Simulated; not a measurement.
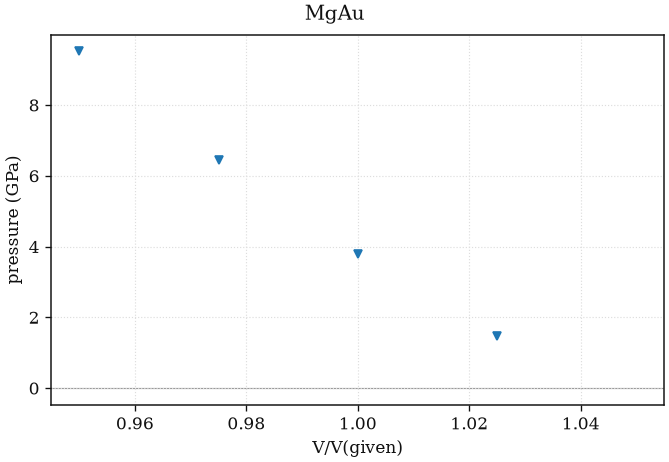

The picture above shows the pressure against V/V(given) for MgAu, space group Pm-3m (No. 221).

Starting cell:
```
CELL_PARAMETERS angstrom
3.25900 0.00000 0.00000
0.00000 3.25900 0.00000
0.00000 0.00000 3.25900
ATOMIC_POSITIONS crystal
Mg 0.50000 0.50000 0.50000
Au 0.00000 0.00000 0.00000
```

Calculation: periodic Kohn-Sham DFT of a crystal at fixed atoms, scaled to the stated factor times the given cell; pressure positive in compression. Level: PBE, no spin-orbit coupling.

method frozen-core PAW; relativity scalar; k mesh 13×13×13; occupations Fermi–Dirac; smearing width 0.05 eV; wave cutoff 420 eV; PAW set soft_2.

V(given) is 17.31 Å³/atom.

The point at V/V(given) 1.050 is left out of the plot. What does the calculation give there?

| V/V(given) | pressure (GPa) |
| --- | --- |
| 1.050 | −0.6 |

Note: no spin-orbit coupling on heavy atoms.

Time and hardware: 5 timed runs behind this (inputs of 2 atoms) took 4.4 to 14 s of wall time each (median 4.5 s), on one thread (processor not recorded). The program was a development build.
